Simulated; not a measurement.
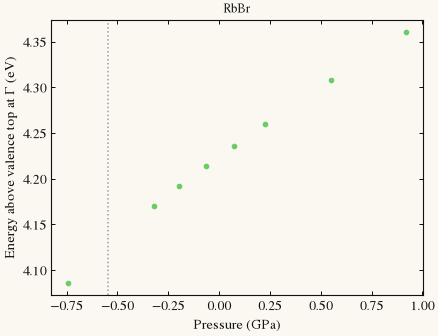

Lowest conduction level at Γ, counted from the valence-band top at Γ. One run is left out (dotted line).

System: rocksalt RbBr, space group Fm-3m (No. 225), 2 atoms in the primitive cell. The cell is scaled uniformly. Level of theory: PBEsol, all-electron LAPW, no spin polarisation, no spin-orbit coupling, 7×7×7 k mesh, Fermi-Dirac smearing of 0.03 eV.

```
pressure  Γ (eV)  volume (Å³/atom)
−0.7 GPa    4.09             42.68
−0.3 GPa    4.17             41.07
−0.2 GPa    4.19             40.67
−0.1 GPa    4.21             40.27
 0.1 GPa    4.24             39.86
 0.2 GPa    4.26             39.46
 0.6 GPa    4.31             38.65
 0.9 GPa    4.36             37.85
```

### What does the missing run, at −0.5 GPa, give?

A fit through the other points gives 4.13 eV at Γ (a parabola). The run itself gives 4.13 eV, within 0.01 eV of the estimate.

### What is the pressure coefficient?

A straight line through the points has a slope of +163 at Γ (meV per GPa).

Spin-orbit coupling is left out, which matters for Br. LDA, GGA and most meta-GGA functionals understate gaps. A mesh with an odd division misses points of the zone boundary, where a smaller gap can lie.

Run times: 9 timed runs behind this (inputs of 2 atoms) needed 3 to 6.8 s of wall time each (median 3.2 s), on one thread of Intel Xeon 6975P-C (Granite Rapids). Launch command: `dft run input.yaml --threads 1 --pin off --max-ram 3072MiB --backend cpu --events-out ev --progress --plain --runs-dir out`. The hosts were shared, and the program was a development build.
